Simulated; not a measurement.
System: cubic perovskite-type NaNbO₃, space group Pm-3m (No. 221), 5 atoms in the cell, relaxed with r2SCAN.

```
Na Nb O
1.0
     3.94840    0.00000    0.00000
     0.00000    3.94840    0.00000
     0.00000    0.00000    3.94840
Na Nb O
1 1 3
Direct
  0.00000 0.00000 0.00000
  0.50000 0.50000 0.50000
  0.50000 0.50000 0.00000
  0.00000 0.50000 0.50000
  0.50000 0.00000 0.50000
```

Level of theory: PBE, built-in PAW set, no spin polarisation, no spin-orbit coupling, 6×6×6 k mesh, 420 eV cutoff, Fermi-Dirac smearing of 0.02 eV.

What will the density of states look like?

There is a gap; over the k points computed it is 1.70 eV (indirect; the smallest direct gap on the k mesh is 2.45 eV). Within the window shown, the tallest peak of the filled states lies 1.0 eV under the valence-band top, at about 5.7 states per eV and cell.

LDA, GGA and most meta-GGA functionals understate gaps. The cell is at 4 GPa in this functional. NaNbO3 is cubic only at high temperature; at room temperature it is distorted.

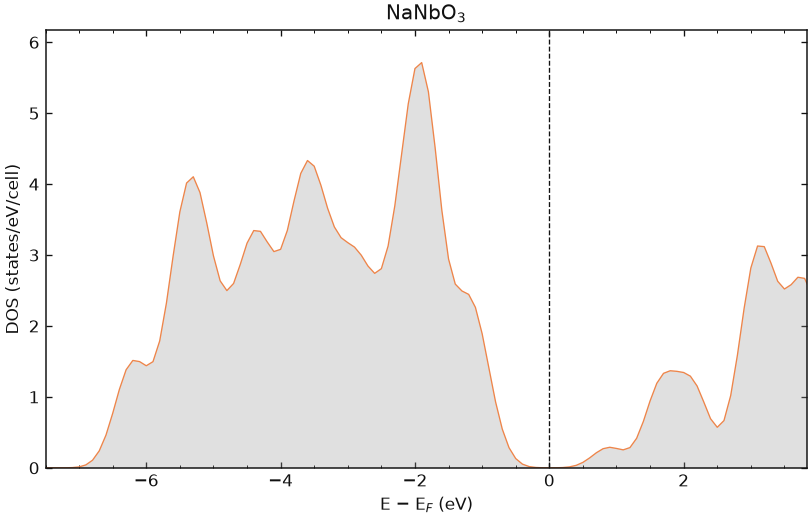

Density of states. Energies are counted from the Fermi level. The DOS curve is built from the levels of the k mesh with Gaussians 0.55 eV wide, which also blur the band edges; ripples of that width can come from the mesh.

Time and hardware: the PBE band structure behind this (5 atoms in its input) took 1.6 s of wall time on 2 threads of AMD EPYC 7R13 (Zen 3). The command was `dft run input.yaml --threads 2 --pin off --max-ram 29491MiB --backend cpu --events-out ev --progress --plain --runs-dir out`. The host was shared, and the program was a development build.
